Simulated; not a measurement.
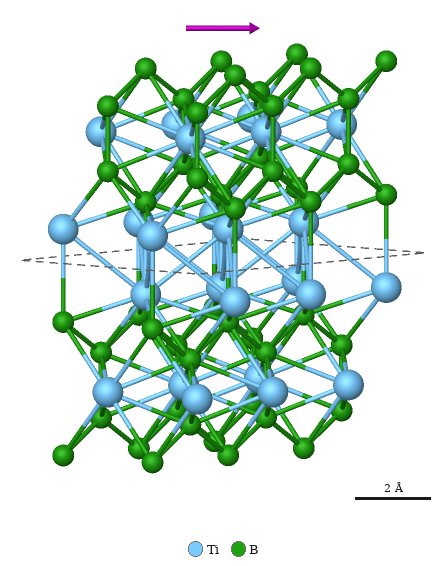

Solid Ti₃B₄ (Immm): the crystal above a cut along the (0 0 1) plane of the conventional cell (between a plane of Ti below and one of Ti above, 1.78 Å apart) is slid rigidly by fractions of an in-plane lattice vector 4.46 Å long (a generalised stacking fault). One cut stands in each cell, which starts 13.7 Å high; nothing is relaxed, and the dashed outline marks the cut, the arrow on top the direction of slip. The picture shows the perfect crystal around the cut (dashed). A ball-and-stick model of the layers on both sides of the cut, seen from the side, nearly along the cut plane.

All numbers below come from DFT PBE, scalar-relativistic, plane waves, PAW. (plane-wave cutoff 420 eV; k-point mesh 13 × 12 × 3; occupations gaussian; smearing width 0.15 eV; no spin polarisation). Energies (free energies at the smearing named) are counted from the relaxed crystal.

```
CELL_PARAMETERS angstrom
-3.03932 0.00000 0.00000
0.00000 -3.26112 0.00000
0.00000 0.00000 13.74700
ATOMIC_POSITIONS crystal
Ti 0.00000 0.50000 0.68517
Ti 0.50000 0.00000 0.18517
Ti 0.50000 0.00000 0.81483
Ti 0.00000 0.50000 0.31483
Ti 0.50000 0.50000 0.50000
Ti 0.00000 0.00000 0.00000
B 0.00000 0.50000 0.86832
B 0.50000 0.00000 0.36832
B 0.50000 0.00000 0.63168
B 0.00000 0.50000 0.13168
B 0.50000 0.50000 0.93565
B 0.00000 0.00000 0.43565
B 0.50000 0.50000 0.06435
B 0.00000 0.00000 0.56435
```

**Give the energy at each point (the slip: 0.000, 0.083, 0.167, 0.333, 0.500, 0.667, 0.833, 1.000).**

| slip (fraction of the lattice vector) | γ (mJ/m²) |
| --- | --- |
| 0.000 | 0 |
| 0.083 | 514 |
| 0.167 | 1839 |
| 0.333 | 5296 |
| 0.500 | 8551 |
| 0.667 | 5296 |
| 0.833 | 1839 |
| 1.000 | 0 |

Points that are alike by symmetry were computed once.

The curve starts and ends at zero, since a full lattice vector restores the crystal. Its highest computed point is 8551 mJ/m² at slip 0.50. The points are too sparse to place its extrema closely. Relaxation across the fault would lower the values.

As a plot (hollow markers are points alike by symmetry):

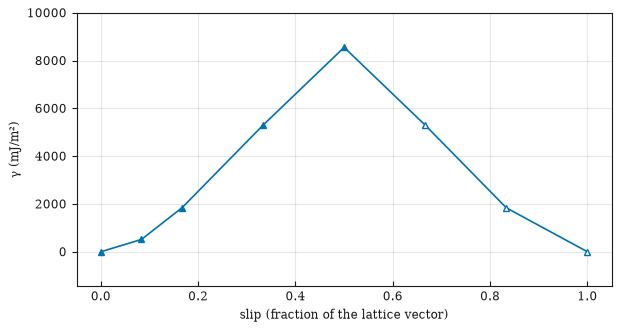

Cost: 5 of the runs behind this (PBE single point; inputs of 14 atoms) needed 21 to 72 s of wall time each (median 53 s), on 2 threads of Arm Neoverse V2. Launch command: `dft run input.yaml --threads 2 --pin off --max-ram 5120MiB --backend cpu --events-out ev --progress --plain --runs-dir out`. The hosts were shared with other jobs. The program was a development build.
